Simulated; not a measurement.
BN: several calculations on one system

**1. Scan**

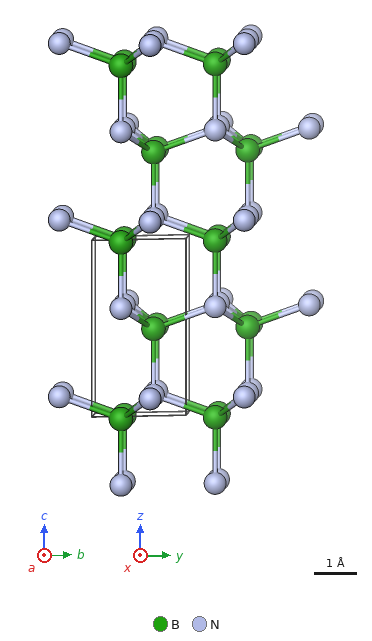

A scan of crystalline BN (P6_3mc): B1 (one in each cell of 4 atoms) is moved over the plane of the Cartesian directions y and z, all else fixed. The picture shows the reference cell. Style: ball-and-stick. Shown: the cell of the calculation, repeated 2 × 2 × 2 with one cell outlined, nearly along the normal of the scanned plane.

Theory: DFT r2SCAN, scalar-relativistic, plane waves, PAW. (plane-wave cutoff 500 eV; k-point mesh 12 × 12 × 6; occupations gaussian; smearing width 0.05 eV; no spin polarisation). Energies (free energies at the smearing named) are counted from the cell as listed in its source, which wasn't relaxed.

```xyz
4
Lattice="2.5539 0.0000 0.0000 -1.2770 2.2118 0.0000 0.0000 0.0000 4.2269" Properties=species:S:1:pos:R:3 pbc="T T T"
B     1.2770    0.7373    4.2257
B     0.0000    1.4745    2.1123
N     1.2770    0.7373    2.6430
N     0.0000    1.4745    0.5295
```

Q: Give the energy at each point on a grid with rows −0.450, −0.225, 0.000, 0.225, 0.450 and columns −0.450, −0.225, 0.000, 0.225, 0.450 (displacement along y (Å); displacement along z (Å)).

A: Rows: displacement along y (Å); columns: displacement along z (Å); values in eV/cell.

```
        −0.450  −0.225  0.000  0.225  0.450
−0.450    5.56    2.95   3.75   6.46   9.02
−0.225    5.81    1.50   0.75   1.77   3.27
 0.000    6.05    1.13   0.00   0.69   2.00
 0.225    5.75    1.36   0.49   1.36   2.77
 0.450    5.13    1.85   1.44   2.61   4.12
```

In pairs of (displacement along y (Å); displacement along z (Å)): the lowest computed point lies at (0.000, 0.000) (0.00 eV/cell), the highest at (−0.450, 0.450) (9.02 eV/cell). The band gap on the mesh, 5.76 eV in the reference, closes at 1 of the 25 computed points.

As a map, interpolated between the computed points (dots):

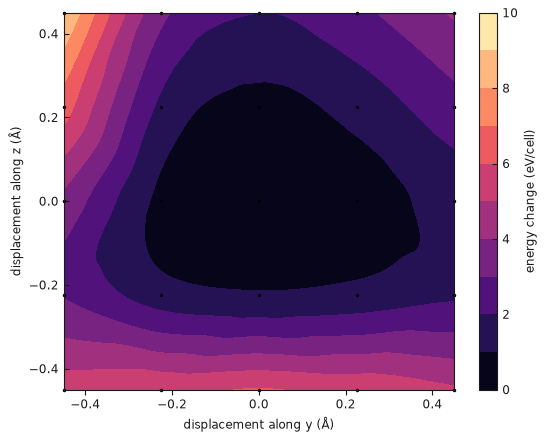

**2. Scan**

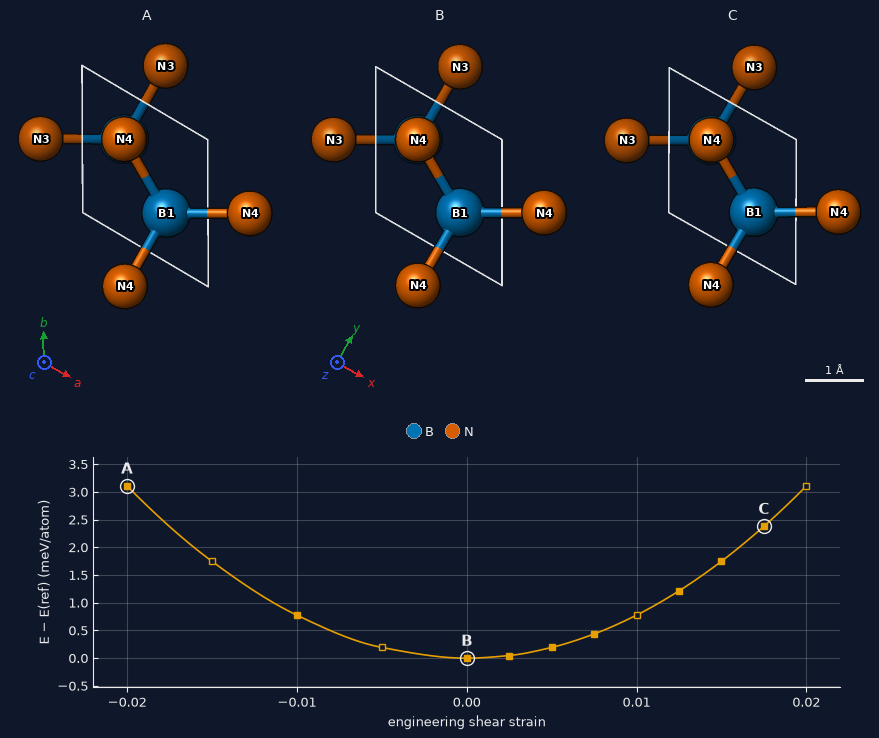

A scan of crystalline BN (P6_3mc): the cell is strained in shear in the xy plane, with the atoms kept at their fractional coordinates. x, y and z are the Cartesian axes of the input. The lettered frames are marked on the plot. Hollow markers are points alike by symmetry, not computed again. A ball-and-stick model of the cell of the calculation, seen along the c axis.

Computed with DFT r2SCAN, scalar-relativistic, plane waves, PAW. Settings: plane-wave cutoff 500 eV; k-point mesh 12 × 12 × 6; occupations gaussian; smearing width 0.05 eV; no spin polarisation. Energies (free energies at the smearing named) are counted from the cell as listed in its source, which wasn't relaxed.

Describe the profile.

Of the computed points the lowest is at the strain 0.00, 0.00 meV/atom. The unrelaxed reference is under a pressure of −4.7 GPa. The distortion takes the space group from P6_3mc to P2_1. At the strain −0.02 the cell of the drawing goes b 2.554 → 2.576 Å, γ 120.0° → 120.9°.

The computed points:

| engineering shear strain | E − E(ref) (meV/atom) |
| --- | --- |
| −0.0200 | 3.11 |
| −0.0150 | 1.75 |
| −0.0100 | 0.78 |
| −0.0050 | 0.19 |
| 0.0000 | 0.00 |
| 0.0025 | 0.05 |
| 0.0050 | 0.19 |
| 0.0075 | 0.44 |
| 0.0100 | 0.78 |
| 0.0125 | 1.21 |
| 0.0150 | 1.75 |
| 0.0175 | 2.38 |
| 0.0200 | 3.11 |

Points that are alike by symmetry were computed once.

**3. Energy map**

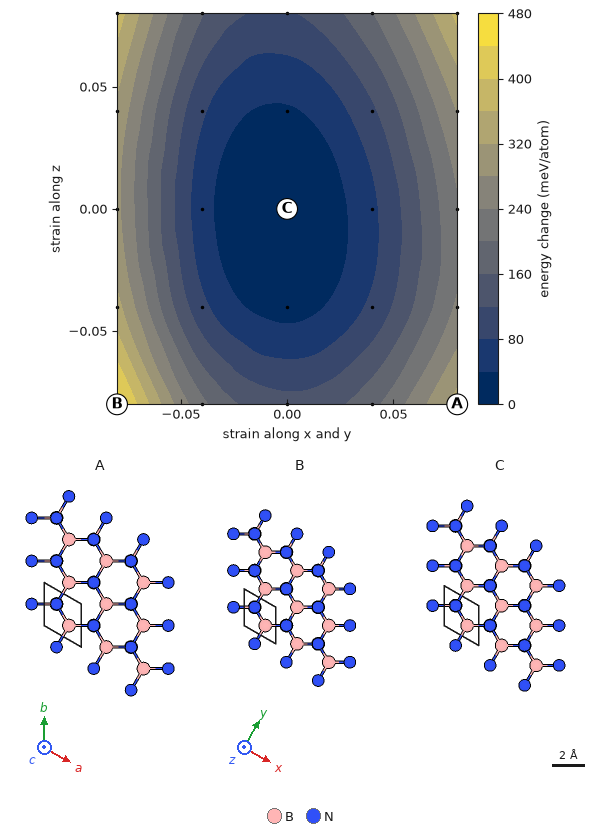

Energy scan for solid BN (P6_3mc), in which the cell is strained equally along x and y and separately along z, with the atoms kept at their fractional coordinates. x, y and z are the Cartesian axes of the input. The map is interpolated between the computed points (dots). The lettered frames are marked on it. The picture is a ball-and-stick view of the cell of the calculation, repeated 3 × 3 × 1 with one cell outlined, seen along the c axis.

All numbers below come from DFT r2SCAN, scalar-relativistic, plane waves, PAW. Settings: plane-wave cutoff 500 eV; k-point mesh 12 × 12 × 6; occupations gaussian; smearing width 0.05 eV; no spin polarisation. Energies (free energies at the smearing named) are counted from the cell as listed in its source, which wasn't relaxed.

Describe the energy landscape.

In pairs of (strain along x and y; strain along z): the lowest computed point lies at (0.000, 0.000) (0 meV/atom), the highest at (−0.080, −0.080) (462 meV/atom).  Over the ranges scanned the energy rises more along the first axis, the in-plane strain. The pressure runs from −60.5 GPa at (0.080, 0.080) to 142.8 GPa at (−0.080, −0.080). The frames lie at A (0.080, −0.080): 336 meV/atom, B (−0.080, −0.080): 462 meV/atom, C (0.000, 0.000): 0 meV/atom.

Timing: 55 of the runs behind this (r2SCAN single point; inputs of 4 atoms) took 3.5 to 20 s of wall time each (median 10 s), on 1 to 2 threads of Arm Neoverse V2 or Intel Xeon at 2.5 GHz (Skylake/Cascade Lake). Launch command of the longest: `dft run input.yaml --threads 1 --pin off --max-ram 2560MiB --backend cpu --events-out ev --progress --plain --runs-dir out`. The hosts were shared, so the times are rough. The program was a development build.
